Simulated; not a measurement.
# HfB2 (P6/mmm): equation of state

How stiff is HfB2 in PBEsol, and what volume does it want? The cell is scaled to several volumes.

Everything below comes from runs of the program. Logs are shortened: lines on timing, memory, paths and dates and some standing lists are left out, and cuts for length are marked.

**1. Starting point**

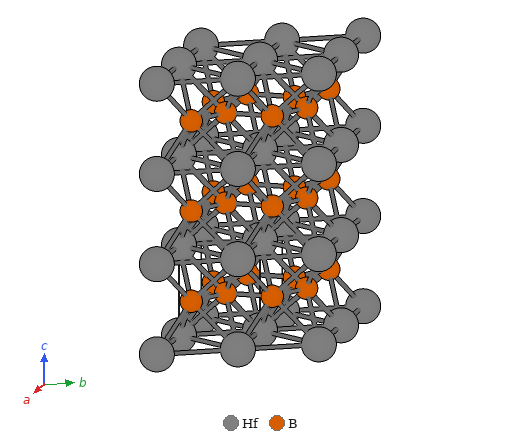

The structure, seen slightly off an axis (hafnium grey, boron orange).

**2. Single point, PBEsol, 9.31 Å³/atom (volume scaled by 0.94)**

Contents of input.yaml:

```yaml
crystal:
  lattice:
    - [3.0759003814, 0.0, 0.0]
    - [-1.5379501907, 2.6638078698, 0.0]
    - [0.0, 0.0, 3.4089596583]
  atoms:
    - { symbol: Hf, position: [0.0, 0.0, 0.0] }
    - { symbol: B, position: [0.6666666667, 0.3333333333, 0.5] }
    - { symbol: B, position: [0.3333333333, 0.6666666667, 0.5] }
hamiltonian:
  xc: pbesol
  pseudopotentials: { kind: paw }
kpoints:
  mp_grid: { grid: [10, 10, 8] }
scf:
  occupations: { method: fermi_dirac, width: 0.05 }
output:
  forces: true
  stress: true
  eigenvalues: true
```

Potentials or basis: built-in PAW.

Run with:

```console
dft run input.yaml --threads 2 --pin off --max-ram 5632MiB --backend cpu --events-out ev --progress --plain --runs-dir out
```

Log:

```text
Warning: RAYON_NUM_THREADS=2 ignored (pool sized by the plan → 2); use --threads N
Engine: dft, aarch64-unknown-linux-gnu
Pseudopotentials: kind: paw
Pseudopotential: Hf, paw, valence charge 26, recommended cutoff 420 eV (normal), Hf.paw
Pseudopotential: B, paw, valence charge 3, recommended cutoff 420 eV (normal), B.paw
Functional definition: PBEsol
  exchange = pbesol_x
  correlation = pbesol_c
Crystal: 3 atoms, lattice volume = 27.932 Å³
Basis set: ecut = 420 eV, 563 PW (Γ), exchange–correlation on 48×48×48 points (8 copies of the dense FFT grid, shifted against one another)
Bands: 20, of which v1, the nominal top of the filled ones, is band 16 counted from 1 (15 counted from 0)
Symmetry: 24 space group operations
Space group: P6/mmm (ITA 191), of the structure as read, at distance tolerance 3.0e-5 Å
k-points: 70 of 800
Non-local potential: Hf, projectors of the file, l = 0: 3, l = 1: 2, l = 2: 2, l = 3: 3
Non-local potential: B, projectors of the file, l = 0: 2, l = 1: 2, l = 2: 1
PAW form: soft (Blöchl's): semilocal exchange-correlation on the pseudo side does not see the compensation charge
PAW frozen core: Hf, regenerated for the run's functional, and the local potential with it (the file was generated under x = pbe(κ = 0.804, μ = 0.2195149727645171), c = pbe(β = 0.06672455060314922))
PAW frozen core: B, regenerated for the run's functional, and the local potential with it (the file was generated under x = pbe(κ = 0.804, μ = 0.2195149727645171), c = pbe(β = 0.06672455060314922))
PAW one-centre angular grid: Hf, 590 points (default); XC on 64 Gauss nodes
PAW one-centre angular grid: B, 110 points (default); XC on 64 Gauss nodes
Initial density: superposition of atomic densities (neutral atoms: chi_scale 0, normalization atom), corrected by the library's trained network
Initial wavefunctions: pseudopotential atomic-orbital guess
Functional: x = pbesol(κ = 0.804, μ = 0.12345679012345678), c = pbesol(β = 0.046)
SCF iter   1: F=—  HF=-15906.557387 eV  |F-HF|=—  |Δ(HF+E_count)|=         —  Δρ=4.99e-3  dr2=9.85e-3  ethr=1.77e-3  ⟨swp⟩=4.5  Hψ=5552  notcnv=0
preconditioner: auto → none  [insulator: Δε(μ)=0.305 eV  Ē_g=17.621 eV  σ=0.050 eV  W_gap=0.77  n_scr=8 (ndim 8)  ℏωp=38.5 eV  f_vac=0.000  D(μ)=0.30/eV (n_scr^D=0)  ε∞_Penn≈5.8]
SCF iter   2: F=—  HF=-15906.554132 eV  |F-HF|=—  |Δ(HF+E_count)|=   3.26e-3  Δρ=1.49e-3  dr2=6.65e-4  ethr=3.08e-5  ⟨swp⟩=2.0  Hψ=2537  notcnv=0
SCF iter   3: F=—  HF=-15906.553939 eV  |F-HF|=—  |Δ(HF+E_count)|=   1.93e-4  Δρ=7.37e-4  dr2=6.78e-5  ethr=2.08e-6  ⟨swp⟩=2.1  Hψ=2379  notcnv=0
SCF iter   4: F=—  HF=-15906.553939 eV  |F-HF|=—  |Δ(HF+E_count)|=   1.88e-7  Δρ=2.78e-4  dr2=1.06e-5  ethr=2.12e-7  ⟨swp⟩=2.0  Hψ=2498  notcnv=0
SCF iter   5: F=—  HF=-15906.553935 eV  |F-HF|=—  |Δ(HF+E_count)|=   4.03e-6  Δρ=7.37e-5  dr2=3.84e-7  ethr=3.31e-8  ⟨swp⟩=2.0  Hψ=2510  notcnv=0
SCF iter   6: F=-15906.553935 eV  HF=-15906.553935 eV  |F-HF|=3.02e-9  |Δ(HF+E_count)|=   3.06e-7  Δρ=5.51e-6  dr2=3.89e-9  ethr=3.13e-10  ⟨swp⟩=5.0  Hψ=5724  notcnv=0
SCF 1 converged in 6 iterations: F = -15906.553935 eV  dr2 = 3.89e-9
SCF converged after 6 iterations
Free energy (F): -15906.553935 eV
Harris-Foulkes:  -15906.553935 eV  (|F-HF|=3.02e-9)
Internal energy: -15906.551424 eV  (E = F + TS)
E sigma→0 (E₀):  -15906.552680 eV
Entropy (-TS):   -0.002511 eV (-0.837 meV/atom)
Fermi energy:    21.561207 eV
--- Per-component energies (eV) ---
  E_band       = 170.691890
  E_kinetic    = 532.371378
  E_local      = -5120.704216  (includes V_loc(G=0)·N_el)
  E_nonlocal   = -1215.287228
  E_hartree    = 2456.222587
  E_xc         = -366.640628
  E_vxc        = -348.799665  (∫ρ·V_xc dr)
  E_paw        = -6959.948098  (= ΣΔE_a)
  E_vpaw       = 1410.670294  (= ΣTr[D̂ρ^β])
  E_aug_tail   = -0.000006  (compensation charges beyond the density's cutoff)
  E_ewald      = -5233.845726
  E_core_change = 1.280513  (= ΣΔE_core)
  E_smearing   = -0.002511  (= −TS)
  E_closure    = -0.000000  (closes the sum)
  Σ components = -15906.553935   (vs F -15906.553935, Δ=0.00e0)
--- Forces (eV/Å), atoms counted from 1 ---
  atom   1  Hf    -0.00000000    -0.00000000     0.00000000
  atom   2  B     -0.00000000     0.00000000     0.00000000
  atom   3  B     -0.00000000    -0.00000000    -0.00000000
  max |Σ_I F_I| component: 1.85e-16 eV/Å
--- Stress (GPa, compression-positive) ---
       13.783514       0.000000      -0.000000
        0.000000      13.783514      -0.000000
       -0.000000      -0.000000      10.799210
  P = ⅓ Tr σ = 12.7887 GPa (127.887 kbar)
--- Band table (eV; the first three rows and the last of 70) ---
  k-point 0: bands = ["-39.8367", "-8.7645", "-8.1934", "-8.1934", "7.6307", "10.1950", "10.2065", "10.2338", "10.2338", "10.2339", "10.2339", "10.3414", "18.4775", "18.6583", "18.6583", "19.0258", "25.9623", "25.9623", "26.6535", "26.6535"]
  k-point 1: bands = ["-39.8352", "-8.8187", "-8.1895", "-8.1895", "7.9033", "10.1919", "10.2064", "10.2295", "10.2295", "10.2378", "10.2378", "10.3414", "17.1161", "18.8298", "18.8298", "20.3105", "24.5181", "24.5181", "26.0929", "26.0929"]
  k-point 2: bands = ["-39.8318", "-8.9467", "-8.1800", "-8.1800", "8.6543", "10.1873", "10.2061", "10.2194", "10.2194", "10.2474", "10.2474", "10.3414", "15.4599", "19.3263", "19.3263", "21.8382", "23.1369", "23.1369", "24.8108", "24.8108"]
  k-point 69: bands = ["-39.7549", "-8.8817", "-8.8708", "-8.7074", "10.1867", "10.2000", "10.2257", "10.2310", "10.2350", "10.2456", "10.3087", "11.9030", "12.9149", "16.1584", "18.4132", "18.4384", "26.5353", "27.6839", "28.7682", "29.2003"]
```

Wall time 1.5 s (2 threads of Arm Neoverse V1, shared host); peak memory 0.33 GiB.

Results:

* Free energy: -15906.5539 eV
* Pressure: 12.8 GPa
* Band gap on the k mesh: none (metal or under the smearing width)

**3. Single point, PBEsol, 9.51 Å³/atom (volume scaled by 0.96)**

Changes to input.yaml since step 2:

```diff
@@ -2,5 +2,5 @@
   lattice:
-    - [3.0759003814, 0.0, 0.0]
-    - [-1.5379501907, 2.6638078698, 0.0]
-    - [0.0, 0.0, 3.4089596583]
+    - [3.0975623654, 0.0, 0.0]
+    - [-1.5487811827, 2.6825676982, 0.0]
+    - [0.0, 0.0, 3.4329672075]
   atoms:
```

Potentials or basis: built-in PAW.

Run with:

```console
dft run input.yaml --threads 2 --pin off --max-ram 5632MiB --backend cpu --events-out ev --progress --plain --runs-dir out
```

It took 1.5 s on 2 threads of Arm Neoverse V1, shared host; peak memory 0.33 GiB.

Results (log left out):

- Free energy: -15906.5895 eV
- Pressure: 6.5 GPa
- Band gap on the k mesh: none (metal or under the smearing width)

**4. Single point, PBEsol, 9.71 Å³/atom (volume scaled by 0.98)**

Changes to input.yaml since step 3:

```diff
@@ -2,5 +2,5 @@
   lattice:
-    - [3.0975623654, 0.0, 0.0]
-    - [-1.5487811827, 2.6825676982, 0.0]
-    - [0.0, 0.0, 3.4329672075]
+    - [3.1189255395, 0.0, 0.0]
+    - [-1.5594627698, 2.7010687497, 0.0]
+    - [0.0, 0.0, 3.4566435916]
   atoms:
@@ -20 +20,5 @@
   eigenvalues: true
+  write_density: true
+  write_potential: true
+  elf: true
+  volumetric_format: npy
```

Potentials or basis: built-in PAW.

Run with:

```console
dft run input.yaml --threads 2 --pin off --max-ram 5632MiB --backend cpu --events-out ev --progress --plain --runs-dir out
```

Log:

```text
Warning: RAYON_NUM_THREADS=2 ignored (pool sized by the plan → 2); use --threads N
[... 7 set-up lines as earlier in the session ...]
Crystal: 3 atoms, lattice volume = 29.120 Å³
Basis set: ecut = 420 eV, 563 PW (Γ), exchange–correlation on 48×48×48 points (8 copies of the dense FFT grid, shifted against one another)
Bands: 20, of which v1, the nominal top of the filled ones, is band 16 counted from 1 (15 counted from 0)
[... 1 set-up line as earlier in the session ...]
Space group: P6/mmm (ITA 191), of the structure as read, at distance tolerance 3.1e-5 Å
k-points: 70 of 800
[... 10 set-up lines as earlier in the session ...]
SCF iter   1: F=—  HF=-15906.607771 eV  |F-HF|=—  |Δ(HF+E_count)|=         —  Δρ=5.49e-3  dr2=1.44e-2  ethr=1.77e-3  ⟨swp⟩=4.2  Hψ=5438  notcnv=0
preconditioner: auto → none  [insulator: Δε(μ)=0.298 eV  Ē_g=17.481 eV  σ=0.050 eV  W_gap=0.77  n_scr=8 (ndim 8)  ℏωp=37.7 eV  f_vac=0.000  D(μ)=0.31/eV (n_scr^D=0)  ε∞_Penn≈5.6]
SCF iter   2: F=—  HF=-15906.603355 eV  |F-HF|=—  |Δ(HF+E_count)|=   4.42e-3  Δρ=1.71e-3  dr2=1.25e-3  ethr=4.49e-5  ⟨swp⟩=2.0  Hψ=2529  notcnv=0
SCF iter   3: F=—  HF=-15906.602966 eV  |F-HF|=—  |Δ(HF+E_count)|=   3.89e-4  Δρ=7.27e-4  dr2=7.69e-5  ethr=3.90e-6  ⟨swp⟩=2.3  Hψ=2368  notcnv=0
SCF iter   4: F=—  HF=-15906.602951 eV  |F-HF|=—  |Δ(HF+E_count)|=   1.55e-5  Δρ=2.97e-4  dr2=1.09e-5  ethr=2.40e-7  ⟨swp⟩=2.0  Hψ=2235  notcnv=0
SCF iter   5: F=—  HF=-15906.602948 eV  |F-HF|=—  |Δ(HF+E_count)|=   3.00e-6  Δρ=7.75e-5  dr2=4.28e-7  ethr=3.41e-8  ⟨swp⟩=2.0  Hψ=2504  notcnv=0
SCF iter   6: F=-15906.602948 eV  HF=-15906.602948 eV  |F-HF|=2.66e-10  |Δ(HF+E_count)|=   1.86e-7  Δρ=4.10e-6  dr2=1.62e-9  ethr=3.13e-10  ⟨swp⟩=7.5  Hψ=8682  notcnv=0
SCF 1 converged in 6 iterations: F = -15906.602948 eV  dr2 = 1.62e-9
SCF converged after 6 iterations
Free energy (F): -15906.602948 eV
Harris-Foulkes:  -15906.602948 eV  (|F-HF|=2.66e-10)
Internal energy: -15906.600382 eV  (E = F + TS)
E sigma→0 (E₀):  -15906.601665 eV
Entropy (-TS):   -0.002566 eV (-0.855 meV/atom)
Fermi energy:    20.684656 eV
--- Per-component energies (eV) ---
  E_band       = 140.145078
  E_kinetic    = 527.891268
  E_local      = -5230.560844  (includes V_loc(G=0)·N_el)
  E_nonlocal   = -1215.930238
  E_hartree    = 2496.575458
  E_xc         = -365.127866
  E_vxc        = -346.846719  (∫ρ·V_xc dr)
  E_paw        = -6959.083137  (= ΣΔE_a)
  E_vpaw       = 1412.442342  (= ΣTr[D̂ρ^β])
  E_aug_tail   = -0.000008  (compensation charges beyond the density's cutoff)
  E_ewald      = -5161.645529
  E_core_change = 1.280513  (= ΣΔE_core)
  E_smearing   = -0.002566  (= −TS)
  E_closure    = -0.000000  (closes the sum)
  Σ components = -15906.602948   (vs F -15906.602948, Δ=0.00e0)
--- Forces (eV/Å), atoms counted from 1 ---
  atom   1  Hf     0.00000000    -0.00000000     0.00000000
  atom   2  B     -0.00000000     0.00000000     0.00000000
  atom   3  B      0.00000000     0.00000000     0.00000000
  max |Σ_I F_I| component: 5.55e-17 eV/Å
--- Stress (GPa, compression-positive) ---
        1.351364       0.000000       0.000000
        0.000000       1.351364       0.000000
        0.000000       0.000000      -0.220756
  P = ⅓ Tr σ = 0.8273 GPa (8.273 kbar)
--- Band table (eV; the first three rows and the last of 70) ---
  k-point 0: bands = ["-40.8639", "-9.7551", "-9.2435", "-9.2435", "6.9757", "9.1583", "9.1727", "9.1921", "9.1921", "9.1932", "9.1932", "9.2907", "17.7018", "17.8614", "17.8614", "18.1081", "24.8677", "24.8677", "25.5406", "25.5406"]
  k-point 1: bands = ["-40.8627", "-9.8007", "-9.2402", "-9.2402", "7.2305", "9.1557", "9.1727", "9.1897", "9.1897", "9.1955", "9.1955", "9.2907", "16.2863", "18.0258", "18.0258", "19.4409", "23.5074", "23.5074", "25.0106", "25.0106"]
  k-point 2: bands = ["-40.8599", "-9.9087", "-9.2323", "-9.2323", "7.9331", "9.1525", "9.1725", "9.1813", "9.1813", "9.2038", "9.2038", "9.2908", "14.6431", "18.5014", "18.5014", "20.9387", "22.1889", "22.1889", "23.7914", "23.7914"]
  k-point 69: bands = ["-40.7965", "-9.8449", "-9.8423", "-9.6908", "9.1583", "9.1708", "9.1846", "9.1899", "9.1927", "9.2062", "9.2617", "11.1894", "12.1899", "15.3304", "17.5181", "17.5899", "25.3616", "26.4591", "27.4724", "27.9462"]
```

v_z.tsv:

```text
# z_ang	v_es[eV]	v_tot[eV]
# format = dft-planar-average/11
# xc	pbesol
# density_cutoff_ev	1680
# datasets	Hf=:simpson_from_first_knot:soft:shift=-916684	B=:simpson_from_first_knot:soft:shift=-132863
# lattice	3.118925539	0.000000000	0.000000000
# lattice	-1.559462770	2.701068750	0.000000000
# lattice	0.000000000	0.000000000	3.456643592
# sites	3
# site	72	0.000000000	0.000000000	0.000000000
# site	5	1.559462770	0.900356250	1.728321796
# site	5	-0.000000000	1.800712500	1.728321796
0.000000	6.474402e0	-8.684050e0
0.144027	6.735531e0	-8.179064e0
0.288054	7.574892e0	-6.707167e0
0.432080	9.073439e0	-4.414331e0
0.576107	1.118417e1	-1.589985e0
0.720134	1.344920e1	1.206836e0
[... 16 lines left out ...]
3.168590	7.574892e0	-6.707167e0
3.312617	6.735531e0	-8.179064e0
```

It took 1.9 s on 2 threads of Arm Neoverse V1, shared host; peak memory 0.33 GiB.

What came out:

```yaml
Free_energy: -15906.6029 eV
Pressure: 0.8 GPa
Band_gap_on_the_k_mesh: none (metal or under the smearing width)
```

**5. Single point, PBEsol, 9.90 Å³/atom**

Changes to input.yaml since step 4:

```diff
@@ -2,5 +2,5 @@
   lattice:
-    - [3.1189255395, 0.0, 0.0]
-    - [-1.5594627698, 2.7010687497, 0.0]
-    - [0.0, 0.0, 3.4566435916]
+    - [3.14, 0.0, 0.0]
+    - [-1.57, 2.7193197679, 0.0]
+    - [0.0, 0.0, 3.48]
   atoms:
@@ -20,5 +20 @@
   eigenvalues: true
-  write_density: true
-  write_potential: true
-  elf: true
-  volumetric_format: npy
```

Run with:

```console
dft run input.yaml --threads 2 --pin off --max-ram 5632MiB --backend cpu --events-out ev --progress --plain --runs-dir out
```

Wall time 1.4 s (2 threads of Arm Neoverse V1, shared host); peak memory 0.33 GiB.

The run converged. Its results:

| Quantity | Value |
| --- | --- |
| Free energy | -15906.5963 eV |
| Pressure | -4.3 GPa |
| Band gap on the k mesh | none (metal or under the smearing width) |

**6. Single point, PBEsol, 10.10 Å³/atom (volume scaled by 1.02)**

Changes to input.yaml since step 5:

```diff
@@ -2,5 +2,5 @@
   lattice:
-    - [3.14, 0.0, 0.0]
-    - [-1.57, 2.7193197679, 0.0]
-    - [0.0, 0.0, 3.48]
+    - [3.160795308, 0.0, 0.0]
+    - [-1.580397654, 2.7373290329, 0.0]
+    - [0.0, 0.0, 3.5030470293]
   atoms:
```

Potentials or basis: built-in PAW.

Run with:

```console
dft run input.yaml --threads 2 --pin off --max-ram 5632MiB --backend cpu --events-out ev --progress --plain --runs-dir out
```

It took 1.5 s on 2 threads of Arm Neoverse V1, shared host; peak memory 0.33 GiB.

It converged, with:

| Quantity | Value |
| --- | --- |
| Free energy | -15906.5715 eV |
| Pressure | -9.0 GPa |
| Band gap on the k mesh | none (metal or under the smearing width) |

**7. Single point, PBEsol, 10.30 Å³/atom (volume scaled by 1.04)**

Changes to input.yaml since step 6:

```diff
@@ -2,5 +2,5 @@
   lattice:
-    - [3.160795308, 0.0, 0.0]
-    - [-1.580397654, 2.7373290329, 0.0]
-    - [0.0, 0.0, 3.5030470293]
+    - [3.181320528, 0.0, 0.0]
+    - [-1.590660264, 2.7551043948, 0.0]
+    - [0.0, 0.0, 3.5257947253]
   atoms:
```

Run with:

```console
dft run input.yaml --threads 2 --pin off --max-ram 5632MiB --backend cpu --events-out ev --progress --plain --runs-dir out
```

It took 1.5 s on 2 threads of Arm Neoverse V1, shared host; peak memory 0.33 GiB.

Results (log left out):

- Free energy: -15906.5302 eV
- Pressure: -13.2 GPa
- Band gap on the k mesh: none (metal or under the smearing width)

**8. Single point, PBEsol, 10.50 Å³/atom (volume scaled by 1.06)**

Changes to input.yaml since step 7:

```diff
@@ -2,5 +2,5 @@
   lattice:
-    - [3.181320528, 0.0, 0.0]
-    - [-1.590660264, 2.7551043948, 0.0]
-    - [0.0, 0.0, 3.5257947253]
+    - [3.2015842624, 0.0, 0.0]
+    - [-1.6007921312, 2.7726533036, 0.0]
+    - [0.0, 0.0, 3.548252622]
   atoms:
```

Run with:

```console
dft run input.yaml --threads 2 --pin off --max-ram 5632MiB --backend cpu --events-out ev --progress --plain --runs-dir out
```

Wall time 1.5 s (2 threads of Arm Neoverse V1, shared host); peak memory 0.33 GiB.

It converged, with:

```
Free energy            : -15906.4739 eV
Pressure               : -17.1 GPa
Band gap on the k mesh : none (metal or under the smearing width)
```

**9. Equation of state, PBEsol**

Potentials or basis: built-in PAW.

No new run: the results of the series are fitted here.

Results:

| Item | Value |
| --- | --- |
| Equilibrium volume | 9.74 Å³/atom |
| Bulk modulus at fixed shape and positions | 262 GPa |
| Pressure derivative of the bulk modulus | 3.8 |

Energy against volume, from the lowest point:
```
volume (Å³/atom)  energy (meV/atom)
           9.311              16.34
           9.509               4.47
           9.707               0.00
           9.905               2.21
          10.103              10.48
          10.301              24.26
          10.499              43.01
```

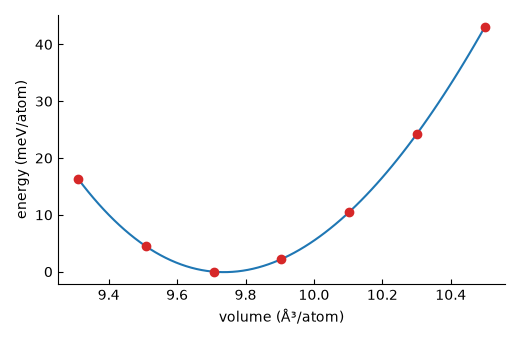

The points and the Birch-Murnaghan fit.

Caveat: the cell was scaled at fixed shape and fractional positions, which overstates the stiffness of a crystal with free parameters, most of all of layers and chains. Spin-orbit coupling is left out, which matters for the levels of Hf.
